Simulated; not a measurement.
System: O, space group P6_3/mmc (No. 194).

The given structure:
```
CELL_PARAMETERS angstrom
2.56100 0.00000 0.00000
-1.28050 2.21790 0.00000
0.00000 0.00000 6.57500
ATOMIC_POSITIONS crystal
O 0.33333 0.66667 0.16100
O 0.66667 0.33333 0.66100
O 0.33333 0.66667 0.33900
O 0.66667 0.33333 0.83900
```

One of the inputs:
```
crystal:
  lattice:
    - [2.5779602975, 0.0, 0.0]
    - [-1.2889801488, 2.2325791076, 0.0]
    - [0.0, 0.0, 6.6185443154]
  atoms:
    - { symbol: O, position: [0.3333333333, 0.6666666667, 0.161] }
    - { symbol: O, position: [0.6666666667, 0.3333333333, 0.661] }
    - { symbol: O, position: [0.3333333333, 0.6666666667, 0.339] }
    - { symbol: O, position: [0.6666666667, 0.3333333333, 0.839] }
kpoints:
  mp_grid: { grid: [13, 13, 5] }
scf:
  occupations: { method: fermi_dirac, width: 0.03 }
hamiltonian:
  xc: pbesol
  pseudopotentials: { kind: paw }
output:
  forces: true
  stress: true
  eigenvalues: true
  efg: { contact_densities: true }
  write_density: true
  write_potential: true
  elf: true
  volumetric_format: npy
```

Launched with:
```bash
dft run input.yaml --threads 1 --pin off --max-ram 4096MiB --backend cpu --events-out ev --progress --plain --runs-dir out
```

Method: periodic Kohn-Sham DFT of a crystal at fixed atoms, scaled to the stated factor times the given cell; pressure positive in compression. Level: PBEsol.

| setting | value |
| --- | --- |
| method | frozen-core PAW |
| relativity | scalar |
| k mesh | 13×13×5 |
| occupations | Fermi–Dirac |
| smearing width | 0.03 eV |
| wave cutoff | 420 eV |
| PAW set | soft_2 |

V(given) is 9.34 Å³/atom.

Predict the pressure and largest field gradient Vzz against V/V(given). The V/V(given) takes the values 0.96, 0.99, 1.02, 1.06.

The pressure falls from 18.2 GPa at V/V(given) 0.96 to 1.9 GPa at 1.06. The largest field gradient Vzz rises from 10.522 1e21 V/m² at V/V(given) 0.96 to 11.671 1e21 V/m² at 1.06.

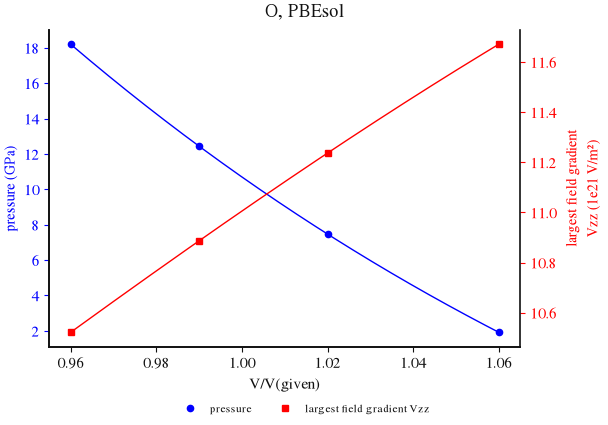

Note: PAW files made with PBE; a lower magnetic state may exist; no gap: field gradients move with the k mesh; the volumes run don't bracket the minimum of the energy, so any equilibrium value is extrapolated; the atomic fractions, and in a volume scan the shape, are frozen while scaling, which makes layered, chain and framework solids too stiff.

Timing: 4 timed runs behind this (inputs of 4 atoms) took 1.9 to 2.6 s of wall time each, on one thread of Arm Neoverse V2. The hosts were shared with other jobs. The program was a development build.
